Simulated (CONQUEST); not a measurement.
# Energy of Sc along an even scaling of the cell

System: Sc (4 atoms in the cell).
Method: Kohn-Sham DFT of a periodic cell, PBE, PseudoDojo NC PBE, no spin polarisation (CONQUEST 1.3).

The 7 runs differ only in the geometry, by an even scaling of the cell at fixed fractional positions. The structure derives from a Materials Project entry.

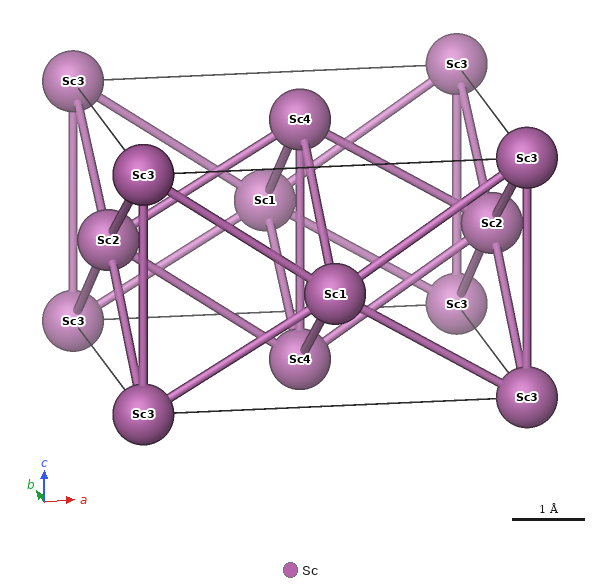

Figure 1. The structure of run 4 (ball-and-stick view of the cell of the calculation, set on other vectors, seen slightly off an axis; atoms are numbered from 1 in the order of the input).

## Input of run 4
```
IO.Title Sc
IO.Coordinates coords.dat
IO.FractionalAtomicCoords T
IO.Iprint 2
IO.Iprint_init 1
General.NumberOfSpecies 1
General.PseudopotentialType hamann
AtomMove.TypeOfRun static
AtomMove.FullStress T
Grid.PointsAlongX 36
Grid.PointsAlongY 60
Grid.PointsAlongZ 60
DM.SolutionMethod diagon
Diag.MPMesh T
Diag.GammaCentred T
Diag.MPMeshX 7
Diag.MPMeshY 4
Diag.MPMeshZ 4
Diag.kT 0.00183747
minE.SCTolerance 1e-6
SC.MaxIters 100
IO.AtomChargeOutput T
%block ChemicalSpeciesLabel
1 44.960 Sc
%endblock
```

Command:
```bash
Conquest
```

Lattice vectors (Å) and fractional positions of run 4:
```
   3.435206    0.000000    0.000000
   0.000000    5.422676    0.000000
   0.000000    0.000000    5.422676
Sc  0.467336  0.500000  0.000000
Sc  0.532664  0.000000  0.500000
Sc  0.000000  0.000000  0.000000
Sc  0.000000  0.500000  0.500000
```

Run 6 has the same physical settings and fractional positions; its lattice vectors (Å) are:
```
   3.480411    0.000000    0.000000
   0.000000    5.494035    0.000000
   0.000000    0.000000    5.494035
```

## Results, with one run withheld

```csv
run,volume per atom (Å³),"free energy per atom, from the lowest run given (meV)",pressure (GPa)
1,23.738,10.04,2.77
2,24.243,3.50,1.54
3,24.748,0.00,0.44
4,25.253,0.66,−0.70
5,25.758,3.67,−1.45
6,26.264,?,?
7,26.769,19.37,−2.97
```

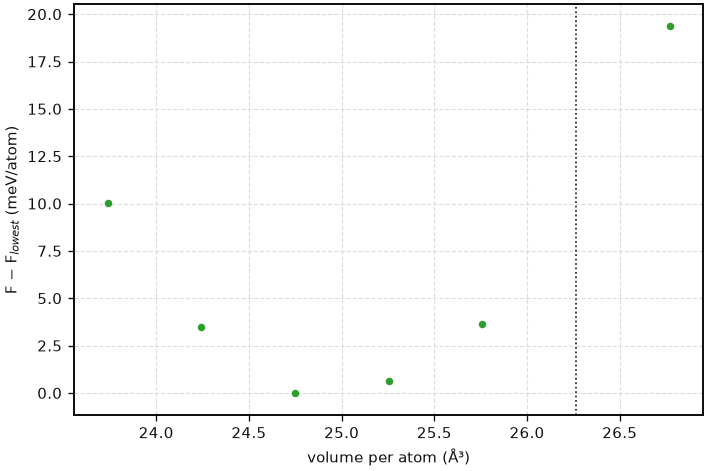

Figure 2. Free energy per atom of the runs given; the dotted line marks run 6.

Fit the runs given and predict run 6.

A cubic polynomial in V^(−2/3) (the Birch–Murnaghan form), fitted to the 6 runs given, misses them by at most 0.24 meV per atom. With x = V^(−2/3) − 0.11680 Å⁻², it reads F = −0.044003 − 330.56 x + 6.6071e+05 x² − 6.8468e+06 x³ (meV per atom). At run 6 it gives 10.15 meV per atom, and the run itself gives 10.25. The slope of the fit gives a pressure −dF/dV of −2.48 GPa there, and the run prints −2.67 GPa. The two needn't agree exactly: the fit is approximate, and the printed stress carries an error of its own. The fit has its minimum at 24.971 Å³ per atom, where V d²F/dV² gives 51.2 GPa. Cell shape and fractional positions are held, so this is the stiffness under even scaling; the relaxed bulk modulus wasn't computed.

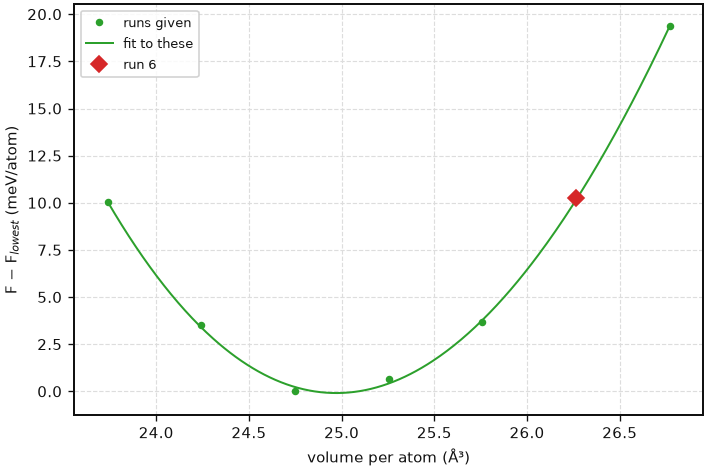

Figure 3. The fit and the withheld run.

## Some lines of the output (run 6)
```
[...]
          DFT Total Energy                 :      -193.523727287394195 Ha
          Free Energy (E-TS)               :      -193.527083093102959 Ha
          DFT Total Energy                 :      -193.523661199977937 Ha
          Free Energy (E-TS)               :      -193.527476831937776 Ha
          DFT Total Energy                 :      -193.521654346180270 Ha
          Free Energy (E-TS)               :      -193.527101875958380 Ha
          DFT Total Energy                 :      -193.523792693605685 Ha
          Free Energy (E-TS)               :      -193.527102245850756 Ha
          DFT Total Energy                 :      -193.523793827471991 Ha
          Free Energy (E-TS)               :      -193.527101751572161 Ha
          DFT Total Energy                 :      -193.523793578757193 Ha
      | Free Energy as E-TS      =      -193.527101751572161 Ha
      |* DFT total energy        =      -193.523793578757193 Ha
    force: Average pressure:     -2.67419159 GPa
```

Notes: With a small basis of atomic orbitals these values can differ much from converged plane-wave results.

Time and hardware: 7 timed runs behind this (PBE equation of state) needed 44 to 47 s of wall time each (median 47 s), on one thread of AMD EPYC 9R45 (Zen 5). The hosts were shared, so the times are rough.
